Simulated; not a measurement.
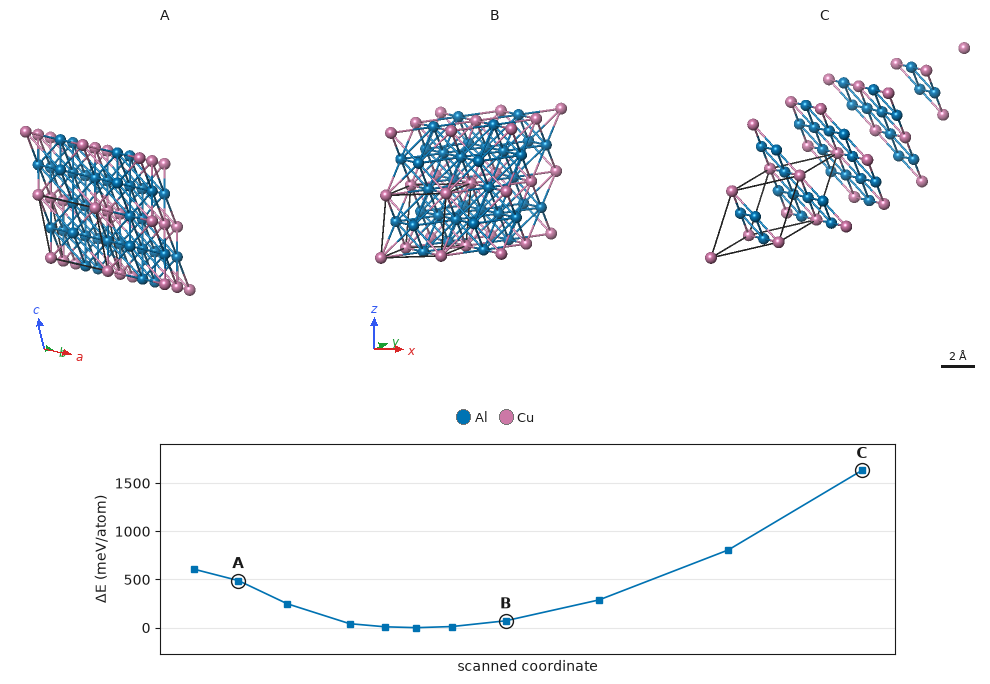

Frames of a one-coordinate scan of crystalline Al₃Cu (Pm-3m). x, y and z are the Cartesian axes of the input. A ball-and-stick model of the cell of the calculation, repeated 2 × 2 × 2 with one cell outlined, seen slightly off an axis.

All numbers below come from an electronic-structure code, DFT PBEsol, scalar-relativistic, plane waves, PAW. Settings: plane-wave cutoff 420 eV; k-point mesh 14 × 14 × 14; occupations gaussian; smearing width 0.15 eV; no spin polarisation. Energies (free energies at the smearing named) are counted from the relaxed crystal.

### What is being scanned?

The ratio of the cell's length along [111] to its lengths across, counted as 1 for the reference, is changed at fixed volume (a trigonal path), with the atoms kept at their fractional coordinates. In the frames the relative ratio is 0.60 (A), 1.20 (B), 2.00 (C). The lowest computed point lies at the relative ratio 1.00 (0 meV/atom). At the ends of the scan the energy is 608 meV/atom (0.50) and 1632 meV/atom (2.00). The distortion takes the space group from Pm-3m to R-3m, except for Im-3m at 0.50. At the relative ratio 2.00 the cell of the drawing goes a 3.892 → 4.369 Å, b 3.892 → 4.369 Å, c 3.892 → 4.369 Å, α 90.0° → 60.0°, β 90.0° → 60.0°, γ 90.0° → 60.0°.

Run times: 11 of the runs behind this (PBEsol single point; inputs of 4 atoms) took 2.3 to 7.8 s of wall time each (median 5.4 s), on one thread of AMD EPYC 9R45 (Zen 5). Launch command: `dft run input.yaml --threads 1 --pin off --max-ram 2560MiB --backend cpu --events-out ev --progress --plain --runs-dir out`. The hosts were shared with other jobs. The program was a development build.
